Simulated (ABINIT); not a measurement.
## Effective mass calculation of AgCl (part 1 of 2)

- system: AgCl (Pm-3m, 2 atoms in the cell)
- method: Kohn-Sham DFT of a periodic cell, PBEsol, JTH PAW PBE v2.0, no spin polarisation (ABINIT 10.8.3)

The structure derives from a Materials Project entry. Some settings of this run were made unusual or wrong on purpose.

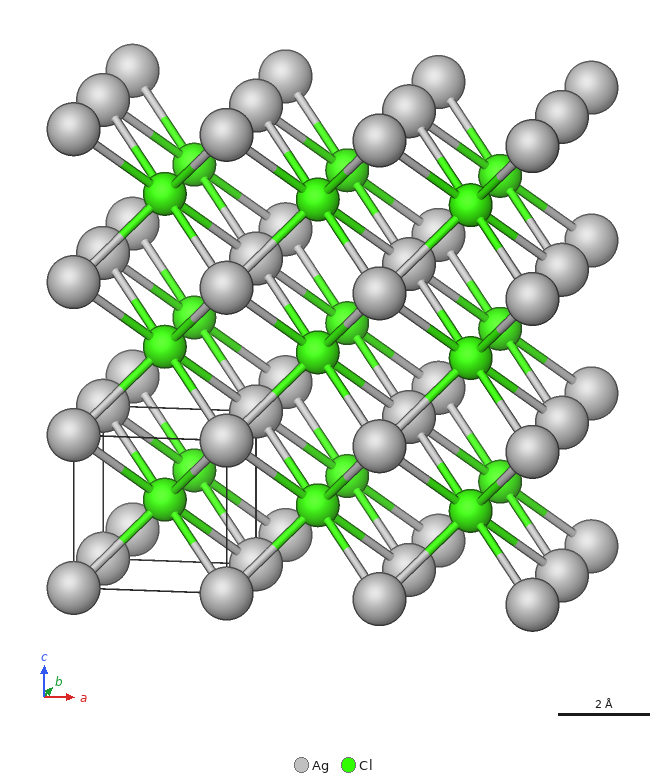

Figure 1. The structure as given in the input (ball-and-stick view of the cell of the calculation, repeated 3 × 2 × 3, seen slightly off an axis). Near neighbours in the crystal (not all of them lie inside the picture): Ag has 8 Cl at 2.97 Å; Cl has 8 Ag at 2.97 Å.

The input
```
# Datasets
ndtset 3

# Pseudopotentials
pp_dirpath "./"
pseudos "Ag.GGA_PBE-JTH.xml, Cl.GGA_PBE-JTH.xml"

# Structure
acell 3*1.0
rprim
     6.4892684894     0.0000000000     0.0000000000
     0.0000000000     6.4892684894     0.0000000000
     0.0000000000     0.0000000000     6.4892684894
ntypat 2
znucl 47 17
natom 2
typat 1 2
xred
            0.0            0.0            0.0
            1/2            1/2            1/2

# Plane-wave basis
ecut 25.0
pawecutdg 47.0
pawxcdev 0

# Exchange and correlation
ixc -116133

# Bands and occupations
occopt 1

# SCF cycle
nstep 50
diemac 6.0

# Output
iomode 3
prteig 0
prtebands 0

# Dataset 1: ground state
kptopt1 1
ngkpt1 6 6 6
nshiftk1 1
shiftk1 0.0 0.0 0.0
nband1 9
tolvrs1 1.0e-11
prtden1 1
prtwf1 0

# Datasets 2 and 3: the band edges
kptopt2 0
nkpt2 2
kpt2
  1/2 0.0 0.0
  0.0 0.0 0.0
istwfk2 2*1
nband2 14
getden2 1
kptopt3 0
nkpt3 2
kpt3
  1/2 0.0 0.0
  0.0 0.0 0.0
istwfk3 2*1
nband3 14
getden3 1

# Dataset 2: bands at fixed density
iscf2 -2
nbdbuf2 2
tolwfr2 1.0e-20
nstep2 200

# Dataset 3: effective masses
iscf3 -3
getwfk3 2
rfdir3 1 1 1
nqpt3 1
qpt3 0.0 0.0 0.0
tolwfr3 1.0e-20
nbdbuf3 2
nstep3 200
efmas3 1
efmas_bands3 8 9 10 10
efmas_calc_dirs3 1
efmas_n_dirs3 5
efmas_dirs3
  1 0 0
  0 1 0
  0 0 1
  1 1 0
  1 1 1
efmas_ntheta3 100
prtwf3 0
prtden3 0
prtpot3 0
```

Hardware: 1 thread of Arm Neoverse V2, 24 GiB of memory available, shared host.

Launched with:
```bash
abinit run.abi > log 2>&1
```

What the program printed
```
.Version 10.8.3 of ABINIT
 DATASET    1 : space group Pm -3 m (#221); Bravais cP (primitive cubic)
================================================================================
 Values of the parameters that define the memory need for DATASET  1.
     intxc =       0    ionmov =       0      iscf =      17    lmnmax =      18
     lnmax =       6     mgfft =      30  mpssoang =       3    mqgrid =    3001
     natom =       2  nloc_mem =       2    nspden =       1   nspinor =       1
    nsppol =       1      nsym =      48    n1xccc =       1    ntypat =       2
    occopt =       1   xclevel =       2
       mpw =        1640          nfft =       27000          nkpt =          20
 PAW method is used; the additional fine FFT grid is defined by:
   mgfftf=        45    nfftf =     91125
================================================================================
================================================================================

 DATASET    2 : space group Pm -3 m (#221); Bravais cP (primitive cubic)
================================================================================
 Values of the parameters that define the memory need for DATASET  2.
     intxc =       0    ionmov =       0      iscf =      -2    lmnmax =      18
     lnmax =       6     mgfft =      30  mpssoang =       3    mqgrid =    3001
     natom =       2  nloc_mem =       2    nspden =       1   nspinor =       1
    nsppol =       1      nsym =      48    n1xccc =       1    ntypat =       2
    occopt =       1   xclevel =       2
       mpw =        1654          nfft =       27000          nkpt =           2
 PAW method is used; the additional fine FFT grid is defined by:
   mgfftf=        45    nfftf =     91125
================================================================================
================================================================================

 DATASET    3 : space group Pm -3 m (#221); Bravais cP (primitive cubic)
================================================================================
 Values of the parameters that define the memory need for DATASET  3.
     intxc =       0    ionmov =       0      iscf =      -3    lmnmax =      18
     lnmax =       6     mgfft =      30  mpssoang =       3    mqgrid =    3001
     natom =       2  nloc_mem =       2    nspden =       1   nspinor =       1
    nsppol =       1      nsym =      48    n1xccc =       1    ntypat =       2
    occopt =       1   xclevel =       2
       mpw =        1654          nfft =       27000          nkpt =           2
 PAW method is used; the additional fine FFT grid is defined by:
   mgfftf=        45    nfftf =     91125
================================================================================
================================================================================

--------------------------------------------------------------------------------
------------- Echo of variables that govern the present computation ------------
--------------------------------------------------------------------------------
 -outvars: echo values of preprocessed input variables --------
            acell      1.0000000000E+00  1.0000000000E+00  1.0000000000E+00 Bohr
              amu      1.07868200E+02  3.54527000E+01
           diemac      6.00000000E+00
             ecut      2.50000000E+01 Hartree
           getden1          0
           getden2          1
           getden3          1
           getwfk1          0
           getwfk2          0
           getwfk3          2
             iscf1         17
             iscf2         -2
             iscf3         -3
              ixc     -116133
           jdtset        1    2    3
           kptopt1          1
           kptopt2          0
           kptopt3          0
         kptrlatt        6    0    0      0    6    0      0    0    6
          kptrlen1     3.89356109E+01
          kptrlen2     3.00000000E+01
          kptrlen3     3.00000000E+01
            natom           2
            nband1          9
            nband2         14
            nband3         14
           nbdbuf1          0
           nbdbuf2          2
           nbdbuf3          2
           ndtset           3
            ngfft          30      30      30
          ngfftdg          45      45      45
             nkpt1         20
             nkpt2          2
             nkpt3          2
             nqpt1          0
             nqpt2          0
             nqpt3          1
            nstep1         50
            nstep2        200
            nstep3        200
             nsym          48
           ntypat           2
        pawecutdg      4.70000000E+01 Hartree
         pawxcdev           0
           prtden1          1
           prtden2          1
           prtden3          0
        prtebands           0
           prteig           0
            prtwf1          0
            prtwf2          1
            prtwf3          0
            rprim      6.4892684894E+00  0.0000000000E+00  0.0000000000E+00
                       0.0000000000E+00  6.4892684894E+00  0.0000000000E+00
                       0.0000000000E+00  0.0000000000E+00  6.4892684894E+00
           shiftk1     0.00000000E+00  0.00000000E+00  0.00000000E+00
           shiftk2     5.00000000E-01  5.00000000E-01  5.00000000E-01
           shiftk3     5.00000000E-01  5.00000000E-01  5.00000000E-01
          spgroup         221
           tolvrs1     1.00000000E-11
           tolvrs2     0.00000000E+00
           tolvrs3     0.00000000E+00
           tolwfr1     0.00000000E+00
           tolwfr2     1.00000000E-20
           tolwfr3     1.00000000E-20
            typat      1  2
           useylm           1
           xangst      0.0000000000E+00  0.0000000000E+00  0.0000000000E+00
                       1.7169864988E+00  1.7169864988E+00  1.7169864988E+00
            xcart      0.0000000000E+00  0.0000000000E+00  0.0000000000E+00
                       3.2446342447E+00  3.2446342447E+00  3.2446342447E+00
             xred      0.0000000000E+00  0.0000000000E+00  0.0000000000E+00
                       5.0000000000E-01  5.0000000000E-01  5.0000000000E-01
            znucl       47.00000   17.00000

================================================================================

 chkinp: Checking input parameters for consistency, jdtset=   1.

 chkinp: Checking input parameters for consistency, jdtset=   2.

 chkinp: Checking input parameters for consistency, jdtset=   3.

================================================================================
== DATASET  1 ==================================================================

--- !DatasetInfo
iteration_state: {dtset: 1, }
dimensions: {natom: 2, nkpt: 20, mband: 9, nsppol: 1, nspinor: 1, nspden: 1, mpw: 1640, }
cutoff_energies: {ecut:  25.0, pawecutdg:  47.0, }
electrons: {nelect:   1.80000000E+01, charge:   0.00000000E+00, occopt:   1.00000000E+00, tsmear:   1.00000000E-02, }
meta: {optdriver: 0, ionmov: 0, optcell: 0, iscf: 17, paral_kgb: 0, }
...

 Real(R)+Recip(G) space primitive vectors, cartesian coordinates (Bohr,Bohr^-1):
 R(1)=  6.4892685  0.0000000  0.0000000  G(1)=  0.1541006  0.0000000  0.0000000
 R(2)=  0.0000000  6.4892685  0.0000000  G(2)=  0.0000000  0.1541006  0.0000000
 R(3)=  0.0000000  0.0000000  6.4892685  G(3)=  0.0000000  0.0000000  0.1541006
 Unit cell volume ucvol=  2.7326703E+02 bohr^3
 Angles (23,13,12)=  9.00000000E+01  9.00000000E+01  9.00000000E+01 degrees

 Coarse grid specifications (used for wave-functions):

 getcut: wavevector=  0.0000  0.0000  0.0000  ngfft=  30  30  30
         ecut(hartree)=     25.000   => boxcut(ratio)=   2.05395

 Fine grid specifications (used for densities):

 getcut: wavevector=  0.0000  0.0000  0.0000  ngfft=  45  45  45
         ecut(hartree)=     47.000   => boxcut(ratio)=   2.19706

--- Pseudopotential description ------------------------------------------------
- pspini: atom type   1  psp file is ./Ag.GGA_PBE-JTH.xml
 Pseudopotential format is: paw10
 basis_size (lnmax)=  6 (lmn_size= 18), orbitals=   0   0   1   1   2   2
 Spheres core radius: rc_sph= 2.51516130
 Shapefunction is BESSEL type: shapef(r,l)=aa(1,l)*jl(q(1,l)*r)+aa(2,l)*jl(q(2,l)*r)
 Radius for shape functions =  2.20290272
 Compensation charge density is not taken into account in XC energy/potential

- pspini: atom type   2  psp file is ./Cl.GGA_PBE-JTH.xml
 Pseudopotential format is: paw10
 basis_size (lnmax)=  4 (lmn_size=  8), orbitals=   0   0   1   1
 Spheres core radius: rc_sph= 1.80364889
 Shapefunction is SIN type: shapef(r)=[sin(pi*r/rshp)/(pi*r/rshp)]**2
 Radius for shape functions =  1.25423680
 Compensation charge density is not taken into account in XC energy/potential

   8.12577831E+02                                ecore*ucvol(ha*bohr**3)
--------------------------------------------------------------------------------

================================================================================

--- !BeginCycle
iteration_state: {dtset: 1, }
solver: {iscf: 17, nstep: 50, nline: 4, wfoptalg: 10, }
tolerances: {tolvrs: 1.00E-11, }
...

     iter   Etot(hartree)      deltaE(h)  residm     nres2
 ETOT  1  -53.259056319311    -5.326E+01 1.150E-01 4.031E+00
 ETOT  2  -53.354142393626    -9.509E-02 4.580E-03 3.954E+00
 ETOT  3  -53.345051734918     9.091E-03 5.992E-04 7.738E-01
 ETOT  4  -53.343909024204     1.143E-03 2.532E-04 9.342E-03
 ETOT  5  -53.343953508792    -4.448E-05 1.250E-06 1.073E-02
 ETOT  6  -53.343921295559     3.221E-05 3.840E-06 4.654E-04
 ETOT  7  -53.343921113724     1.818E-07 1.054E-07 2.453E-05
 ETOT  8  -53.343921082981     3.074E-08 3.375E-08 5.223E-06
 ETOT  9  -53.343921064443     1.854E-08 3.692E-09 1.872E-08
 ETOT 10  -53.343921065922    -1.479E-09 1.369E-10 1.117E-07
 ETOT 11  -53.343921065620     3.014E-10 1.039E-11 8.292E-10
 ETOT 12  -53.343921065626    -5.208E-12 5.875E-13 2.899E-10
 ETOT 13  -53.343921065625     3.766E-13 3.172E-14 2.618E-10
 ETOT 14  -53.343921065625    -2.132E-14 6.016E-14 4.128E-12

 At SCF step   14       nres2   =  4.13E-12 < tolvrs=  1.00E-11 =>converged.

 Cartesian components of stress tensor (hartree/bohr^3)
  sigma(1 1)=  1.58868384E-04  sigma(3 2)=  0.00000000E+00
  sigma(2 2)=  1.58868384E-04  sigma(3 1)=  0.00000000E+00
  sigma(3 3)=  1.58868384E-04  sigma(2 1)=  0.00000000E+00

--- !ResultsGS
iteration_state: {dtset: 1, }
comment   : Summary of ground state results
lattice_vectors:
- [  6.4892685,   0.0000000,   0.0000000, ]
- [  0.0000000,   6.4892685,   0.0000000, ]
- [  0.0000000,   0.0000000,   6.4892685, ]
lattice_lengths: [   6.48927,    6.48927,    6.48927, ]
lattice_angles: [ 90.000,  90.000,  90.000, ] # degrees, (23, 13, 12)
lattice_volume:   2.7326703E+02
convergence: {deltae: -2.132E-14, res2:  4.128E-12, residm:  6.016E-14, diffor: null, }
etotal    :  -5.33439211E+01
entropy   :   0.00000000E+00
fermie    :   8.10218695E-02
cartesian_stress_tensor: # hartree/bohr^3
- [  1.58868384E-04,   0.00000000E+00,   0.00000000E+00, ]
- [  0.00000000E+00,   1.58868384E-04,   0.00000000E+00, ]
- [  0.00000000E+00,   0.00000000E+00,   1.58868384E-04, ]
pressure_GPa:  -4.6741E+00
xred      :
- [  0.0000E+00,   0.0000E+00,   0.0000E+00, Ag]
- [  5.0000E-01,   5.0000E-01,   5.0000E-01, Cl]
cartesian_forces: # hartree/bohr
- [ -0.00000000E+00,  -0.00000000E+00,  -0.00000000E+00, ]
- [ -0.00000000E+00,  -0.00000000E+00,  -0.00000000E+00, ]
force_length_stats: {min:   0.00000000E+00, max:   0.00000000E+00, mean:   0.00000000E+00, }
...

 Integrated electronic density in atomic spheres:
```

Run time: the ABINIT run behind this (2 atoms in its input) took 16 s (wall time) on one thread of Arm Neoverse V2. The machine was shared with other jobs, which can slow a run.
